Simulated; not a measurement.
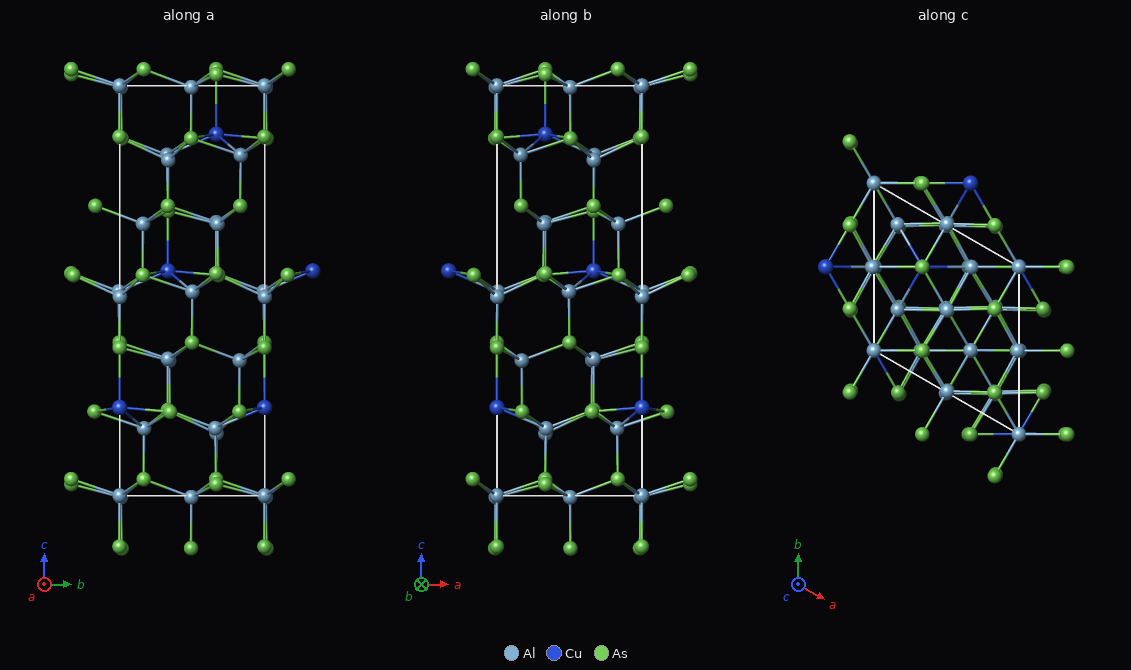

View along the a axis, along the b axis and along the c axis, drawn as a ball-and-stick model. The frame is the drawn cell (a repeat of the simulation cell); atoms at its boundary are shown with their periodic copies. A few atoms beyond the faces are included.

The composition is Al8CuAs8.

> What are the neighbours of Cu?

Four As and three Al.

> How far does the bonding extend?

The bonds build a three-dimensional framework.

It goes back to a structure listed in the Materials Project, repeated into a supercell with a point defect put in. Later steps of the study changed the cell or its atoms. It was the input of a calculation with the program.

Cost: a run of the PBEsol path search behind this took 2.5 min of wall time on 4 threads of Intel Xeon Platinum 8488C (Sapphire Rapids). Shared host; development build.
